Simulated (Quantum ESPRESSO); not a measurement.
**HfTe$_{2}$: band-structure run (part 2 of 2)**

The same run, continued: HfTe$_{2}$ (3 atoms in the cell); Kohn-Sham DFT of a periodic cell, PBEsol, PseudoDojo 0.4.1 SR PBEsol standard, no spin polarisation (Quantum ESPRESSO 7.5); cutoff 1088.45 eV, 8×8×4 k-mesh, fermi-dirac of 0.05 eV. The structure derives from a Materials Project entry.

### Output, continued
```
   -53.9669 -27.3504 -27.3500 -27.3490 -27.3469 -27.3302 -27.3296 -27.3280
   -27.3277 -27.3167 -27.3158 -22.5537 -22.5349 -22.5279  -2.6354  -1.6959
     4.6345   6.0286   6.6805   6.9658   7.8239   8.5616   9.8292  10.6097
    10.9327  12.4569  12.9787  14.8177  15.4769  15.6545  16.4868

          k = 0.1250 0.2165 0.1419 (  7922 PWs)   bands (ev):

   -53.9669 -27.3504 -27.3500 -27.3491 -27.3468 -27.3302 -27.3295 -27.3281
   -27.3278 -27.3166 -27.3159 -22.5537 -22.5349 -22.5279  -2.5618  -1.8061
     4.9007   5.9397   6.6441   7.0304   7.7922   8.1857   9.9636  10.4919
    11.2518  12.4721  12.6479  14.7822  15.3956  15.9667  16.2691

          k = 0.1250 0.2165-0.2839 (  7910 PWs)   bands (ev):

   -53.9669 -27.3503 -27.3501 -27.3492 -27.3467 -27.3301 -27.3293 -27.3282
   -27.3280 -27.3164 -27.3161 -22.5537 -22.5349 -22.5279  -2.4608  -1.9427
     5.4075   5.5704   6.7085   7.1271   7.6421   7.8707  10.0503  10.4844
    11.5719  12.2916  12.4066  14.9512  15.4386  16.0959  16.1569

          k = 0.1250 0.3608 0.0000 (  7899 PWs)   bands (ev):

   -53.9664 -27.3509 -27.3485 -27.3484 -27.3459 -27.3307 -27.3297 -27.3285
   -27.3274 -27.3158 -27.3150 -22.5754 -22.5423 -22.5208  -2.1556  -1.6003
     5.0016   5.5971   5.7408   6.7320   7.2314   7.8358   9.8324  10.8910
    11.3981  12.3058  13.5945  14.1116  15.4481  15.6070  16.2727

          k = 0.1250 0.3608 0.1419 (  7916 PWs)   bands (ev):

   -53.9664 -27.3508 -27.3487 -27.3482 -27.3461 -27.3306 -27.3295 -27.3287
   -27.3276 -27.3157 -27.3151 -22.5753 -22.5423 -22.5209  -2.1156  -1.6469
     4.8496   5.4382   6.1171   6.7023   7.3127   7.9508   9.6859  10.9567
    11.5534  12.1288  13.1042  13.7530  15.0262  15.8816  16.9825

          k = 0.1250 0.3608-0.2839 (  7914 PWs)   bands (ev):

   -53.9664 -27.3508 -27.3486 -27.3483 -27.3459 -27.3306 -27.3293 -27.3287
   -27.3278 -27.3155 -27.3152 -22.5753 -22.5423 -22.5209  -2.0134  -1.7670
     4.9416   5.2494   6.5395   6.7200   7.2670   7.6041   9.8199  10.7352
    11.4740  12.3503  12.8799  14.1980  14.8346  16.0719  16.6557

          k = 0.1250 0.5052 0.0000 (  7912 PWs)   bands (ev):

   -53.9661 -27.3515 -27.3481 -27.3473 -27.3451 -27.3305 -27.3298 -27.3294
   -27.3272 -27.3151 -27.3145 -22.5905 -22.5477 -22.5158  -1.7280  -1.5429
     4.2647   5.5460   6.2276   6.5752   6.9218   7.1023   9.8522  11.2193
    11.3344  12.4299  12.8718  14.3953  14.8718  15.5500  16.8219

          k = 0.1250 0.5052 0.1419 (  7915 PWs)   bands (ev):

   -53.9661 -27.3515 -27.3480 -27.3471 -27.3453 -27.3304 -27.3298 -27.3293
   -27.3274 -27.3150 -27.3145 -22.5905 -22.5477 -22.5158  -1.7665  -1.4945
     4.1986   5.2888   6.3293   6.6034   7.0495   7.4560   9.6427  11.2643
    11.3466  12.4960  12.7017  14.0908  14.4966  15.4663  16.4083

          k = 0.1250 0.5052-0.2839 (  7928 PWs)   bands (ev):

   -53.9661 -27.3516 -27.3479 -27.3470 -27.3454 -27.3306 -27.3298 -27.3290
   -27.3277 -27.3149 -27.3146 -22.5905 -22.5477 -22.5158  -1.7413  -1.5207
     4.2073   5.1416   6.4230   6.6286   7.1535   7.5034   9.5569  11.1568
    11.3492  12.5408  13.3413  13.3837  14.2602  15.4787  16.6090

          k = 0.2500 0.4330 0.0000 (  7901 PWs)   bands (ev):

   -53.9661 -27.3510 -27.3476 -27.3470 -27.3462 -27.3307 -27.3295 -27.3291
   -27.3277 -27.3151 -27.3146 -22.5825 -22.5557 -22.5159  -1.7467  -1.5313
     4.7041   5.4528   6.0112   6.1904   6.6670   7.3068  10.3572  11.0618
    11.3168  12.1586  13.3612  13.4170  15.9270  16.3425  16.7232

          k = 0.2500 0.4330 0.1419 (  7916 PWs)   bands (ev):

   -53.9661 -27.3510 -27.3477 -27.3469 -27.3462 -27.3307 -27.3294 -27.3291
   -27.3279 -27.3150 -27.3146 -22.5825 -22.5557 -22.5159  -1.7157  -1.5628
     4.6775   5.2565   6.0771   6.4636   6.6639   7.3052  10.3069  10.7917
    11.3386  12.2568  13.3907  14.1613  14.8230  16.0113  16.7455

          k = 0.2500 0.4330-0.2839 (  7930 PWs)   bands (ev):

   -53.9661 -27.3511 -27.3477 -27.3469 -27.3461 -27.3307 -27.3294 -27.3288
   -27.3282 -27.3149 -27.3147 -22.5825 -22.5557 -22.5159  -1.6484  -1.6305
     4.6485   5.1395   6.1140   6.5202   6.8877   7.2541  10.3305  10.4809
    11.3502  12.3806  13.5112  14.5528  15.0393  15.1782  16.2765

          k = 0.2500 0.5774 0.0000 (  7902 PWs)   bands (ev):

   -53.9659 -27.3507 -27.3476 -27.3463 -27.3462 -27.3302 -27.3299 -27.3293
   -27.3278 -27.3148 -27.3145 -22.5828 -22.5638 -22.5139  -1.5383  -1.5164
     4.4894   5.4451   5.6909   6.5262   6.6791   6.8475  10.3805  11.1829
    11.3544  12.3674  12.6060  13.3392  15.9817  16.6880  17.2355

          k = 0.2500 0.5774 0.1419 (  7930 PWs)   bands (ev):

   -53.9659 -27.3509 -27.3475 -27.3464 -27.3461 -27.3302 -27.3300 -27.3291
   -27.3280 -27.3147 -27.3145 -22.5828 -22.5638 -22.5139  -1.5618  -1.4913
     4.5193   5.3188   5.6457   6.4976   6.7906   6.9836  10.2994  11.0173
    11.2271  12.5087  12.9994  13.8889  15.3665  15.6476  16.9504

          k = 0.2500 0.5774-0.2839 (  7916 PWs)   bands (ev):

   -53.9659 -27.3510 -27.3475 -27.3465 -27.3459 -27.3302 -27.3301 -27.3287
   -27.3284 -27.3146 -27.3145 -22.5828 -22.5638 -22.5139  -1.5743  -1.4771
     4.5485   5.2153   5.6414   6.3397   6.9364   7.1730  10.1787  10.9422
    11.0641  12.7299  13.6301  14.3855  14.5502  15.5603  15.9504

          k = 0.0000 0.1443-0.1419 (  7918 PWs)   bands (ev):

   -53.9672 -27.3512 -27.3510 -27.3487 -27.3474 -27.3296 -27.3293 -27.3281
   -27.3279 -27.3172 -27.3165 -22.5378 -22.5333 -22.5297  -2.8456  -1.8964
     4.6399   6.3579   6.9118   7.8795   8.0912   8.5914   9.8390  10.4758
    10.7466  12.3641  13.1924  14.3231  14.6718  15.9948  16.7256

          k = 0.0000 0.2887-0.1419 (  7900 PWs)   bands (ev):

   -53.9667 -27.3502 -27.3498 -27.3495 -27.3461 -27.3304 -27.3296 -27.3283
   -27.3275 -27.3163 -27.3157 -22.5621 -22.5348 -22.5261  -2.4215  -1.7860
     5.0806   5.6311   6.4737   6.9775   7.7463   7.9934   9.4853  10.9033
    10.9902  12.8312  13.1874  14.3556  15.2543  15.7980  16.8102

          k = 0.0000 0.4330-0.1419 (  7908 PWs)   bands (ev):

   -53.9662 -27.3516 -27.3484 -27.3483 -27.3449 -27.3307 -27.3296 -27.3289
   -27.3272 -27.3154 -27.3148 -22.5862 -22.5399 -22.5188  -1.8963  -1.6782
     4.5471   5.3251   6.4064   6.8596   7.0025   7.8250   9.2057  11.2475
    11.2611  12.8457  13.2967  14.0745  14.4777  15.1424  16.9987

          k =-0.1250 0.3608-0.1419 (  7916 PWs)   bands (ev):

   -53.9664 -27.3509 -27.3486 -27.3484 -27.3458 -27.3307 -27.3295 -27.3285
   -27.3276 -27.3157 -27.3151 -22.5753 -22.5423 -22.5209  -2.0797  -1.6941
     5.1088   5.2824   6.1996   6.7539   7.1942   7.5803   9.9673  10.6003
    11.4461  12.3981  13.5017  14.3499  15.1041  15.8654  16.3484

          k =-0.1250 0.5052-0.1419 (  7915 PWs)   bands (ev):

   -53.9661 -27.3516 -27.3480 -27.3472 -27.3452 -27.3306 -27.3297 -27.3292
   -27.3275 -27.3150 -27.3145 -22.5905 -22.5477 -22.5158  -1.6836  -1.5882
     4.2734   5.3175   6.4686   6.6180   6.9097   7.1614   9.8014  11.0957
    11.3434  12.4905  13.0845  14.3286  14.5738  15.6591  15.9610

     the Fermi energy is     9.0099 ev

!    total energy              =    -531.65518642 Ry
     estimated scf accuracy    <          3.5E-10 Ry
     smearing contrib. (-TS)   =      -0.00044579 Ry
     internal energy E=F+TS    =    -531.65474064 Ry

     The total energy is F=E-TS. E is the sum of the following terms:
     one-electron contribution =    -254.53322467 Ry
     hartree contribution      =     139.88621484 Ry
     xc contribution           =    -125.78372714 Ry
     ewald contribution        =    -291.22400366 Ry

     convergence has been achieved in   9 iterations

     Forces acting on atoms (cartesian axes, Ry/au):

     atom    1 type  1   force =     0.00000000    0.00000000    0.00000000
     atom    2 type  2   force =     0.00000000    0.00000000    0.00019408
     atom    3 type  2   force =    -0.00000000   -0.00000000   -0.00019408

     Total force =     0.000274     Total SCF correction =     0.000030
     SCF correction compared to forces is large: reduce conv_thr to get better values

     Computing stress (Cartesian axis) and pressure

          total   stress  (Ry/bohr**3)                   (kbar)     P=      -19.26
  -0.00016067  -0.00000000   0.00000000          -23.64       -0.00        0.00
  -0.00000000  -0.00016067  -0.00000000           -0.00      -23.64       -0.00
   0.00000000  -0.00000000  -0.00007154            0.00       -0.00      -10.52

=------------------------------------------------------------------------------=
   JOB DONE.
=------------------------------------------------------------------------------=
```

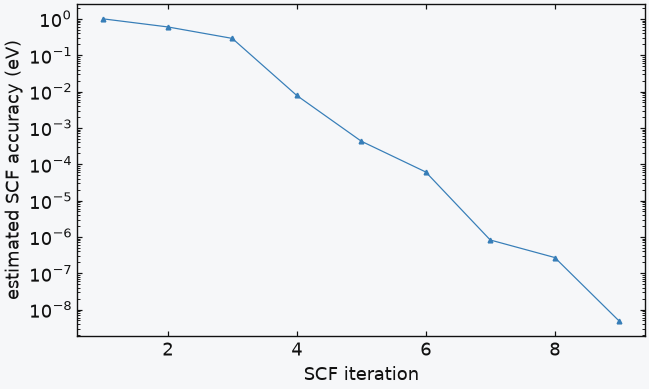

**Figure 1.** Convergence of the self-consistent field: estimated SCF accuracy against the iteration. The field takes 9 iterations in all.

The run was set up as follows.

### Input
```
&CONTROL
  calculation = 'scf'
  prefix = 'pwscf'
  outdir = './tmp'
  pseudo_dir = './pseudo'
  tprnfor = .true.
  tstress = .true.
  disk_io = 'low'
/
&SYSTEM
  ibrav = 0
  nat = 3
  ntyp = 2
  ecutwfc = 80
  nbnd = 31
  occupations = 'smearing'
  smearing = 'fd'
  degauss = 0.00367493
/
&ELECTRONS
  conv_thr = 6d-10
  electron_maxstep = 120
  mixing_beta = 0.5
/
ATOMIC_SPECIES
Hf   178.4900 Hf.upf
Te   127.6000 Te.upf
CELL_PARAMETERS angstrom
   3.9924001523    0.0000000000    0.0000000000
  -1.9962000762    3.4575199540    0.0000000000
   0.0000000000    0.0000000000    7.0323627100
ATOMIC_POSITIONS crystal
Hf     0.0000000000    0.0000000000    0.0000000000
Te     0.6666666667    0.3333333333    0.7526993500
Te     0.3333333333    0.6666666667    0.2473006500
K_POINTS automatic
8 8 4 0 0 0
```

### File bands.in
```
&CONTROL
  calculation = 'bands'
  prefix = 'pwscf'
  outdir = './tmp'
  pseudo_dir = './pseudo'
  disk_io = 'low'
  verbosity = 'high'
/
&SYSTEM
  ibrav = 0
  nat = 3
  ntyp = 2
  ecutwfc = 80
  nbnd = 31
  occupations = 'smearing'
  smearing = 'fd'
  degauss = 0.00367493
/
&ELECTRONS
  conv_thr = 1d-08
  electron_maxstep = 120
  mixing_beta = 0.5
  diago_full_acc = .true.
/
ATOMIC_SPECIES
Hf   178.4900 Hf.upf
Te   127.6000 Te.upf
CELL_PARAMETERS angstrom
   3.9924001523    0.0000000000    0.0000000000
  -1.9962000762    3.4575199540    0.0000000000
   0.0000000000    0.0000000000    7.0323627100
ATOMIC_POSITIONS crystal
Hf     0.0000000000    0.0000000000    0.0000000000
Te     0.6666666667    0.3333333333    0.7526993500
Te     0.3333333333    0.6666666667    0.2473006500
K_POINTS crystal
60
 0.0000000000  0.0000000000  0.0000000000 1
 0.0625000000  0.0000000000  0.0000000000 1
 0.1250000000  0.0000000000  0.0000000000 1
 0.1875000000  0.0000000000  0.0000000000 1
 0.2500000000  0.0000000000  0.0000000000 1
 0.3125000000  0.0000000000  0.0000000000 1
 0.3750000000  0.0000000000  0.0000000000 1
 0.4375000000  0.0000000000  0.0000000000 1
 0.5000000000  0.0000000000  0.0000000000 1
 0.4583333333  0.0833333333  0.0000000000 1
 0.4166666667  0.1666666667  0.0000000000 1
 0.3750000000  0.2500000000  0.0000000000 1
 0.3333333333  0.3333333333  0.0000000000 1
 0.2962962963  0.2962962963  0.0000000000 1
 0.2592592593  0.2592592593  0.0000000000 1
 0.2222222222  0.2222222222  0.0000000000 1
 0.1851851852  0.1851851852  0.0000000000 1
 0.1481481481  0.1481481481  0.0000000000 1
 0.1111111111  0.1111111111  0.0000000000 1
 0.0740740741  0.0740740741  0.0000000000 1
 0.0370370370  0.0370370370  0.0000000000 1
 0.0000000000  0.0000000000  0.0000000000 1
 0.0000000000  0.0000000000  0.1250000000 1
 0.0000000000  0.0000000000  0.2500000000 1
 0.0000000000  0.0000000000  0.3750000000 1
 0.0000000000  0.0000000000  0.5000000000 1
 0.0625000000  0.0000000000  0.5000000000 1
 0.1250000000  0.0000000000  0.5000000000 1
 0.1875000000  0.0000000000  0.5000000000 1
 0.2500000000  0.0000000000  0.5000000000 1
 0.3125000000  0.0000000000  0.5000000000 1
 0.3750000000  0.0000000000  0.5000000000 1
 0.4375000000  0.0000000000  0.5000000000 1
 0.5000000000  0.0000000000  0.5000000000 1
 0.4666666667  0.0666666667  0.5000000000 1
 0.4333333333  0.1333333333  0.5000000000 1
 0.4000000000  0.2000000000  0.5000000000 1
 0.3666666667  0.2666666667  0.5000000000 1
 0.3333333333  0.3333333333  0.5000000000 1
 0.3030303030  0.3030303030  0.5000000000 1
 0.2727272727  0.2727272727  0.5000000000 1
 0.2424242424  0.2424242424  0.5000000000 1
 0.2121212121  0.2121212121  0.5000000000 1
 0.1818181818  0.1818181818  0.5000000000 1
 0.1515151515  0.1515151515  0.5000000000 1
 0.1212121212  0.1212121212  0.5000000000 1
 0.0909090909  0.0909090909  0.5000000000 1
 0.0606060606  0.0606060606  0.5000000000 1
 0.0303030303  0.0303030303  0.5000000000 1
 0.0000000000  0.0000000000  0.5000000000 1
 0.5000000000  0.0000000000  0.5000000000 1
 0.5000000000  0.0000000000  0.3750000000 1
 0.5000000000  0.0000000000  0.2500000000 1
 0.5000000000  0.0000000000  0.1250000000 1
 0.5000000000  0.0000000000  0.0000000000 1
 0.3333333333  0.3333333333  0.0000000000 1
 0.3333333333  0.3333333333  0.1250000000 1
 0.3333333333  0.3333333333  0.2500000000 1
 0.3333333333  0.3333333333  0.3750000000 1
 0.3333333333  0.3333333333  0.5000000000 1
```

Launch command:
```bash
OMP_NUM_THREADS=1 pw.x -in pw.in > pw.out
OMP_NUM_THREADS=1 pw.x -in bands.in > bands.out
```

### Summary

```csv
quantity,value
outcome,converged
space group (tolerance 0.01 Å),P-3m1 (164)
electrons treated,44
free energy,−7233.5373 eV
Fermi energy of the self-consistent step,9.010 eV
gap on the k-point mesh,none (metallic)
pressure,−1.93 GPa
largest force (length of the vector),0.005 eV/Å
hardware,"1 thread of Arm Neoverse V1, 24 GiB of memory available, shared host"
wall time,5.1 min
peak memory,0.28 GiB
```

### Notes

Notes on the run: SCF correction compared to forces is large. Spin–orbit coupling is left out, which matters for Hf.
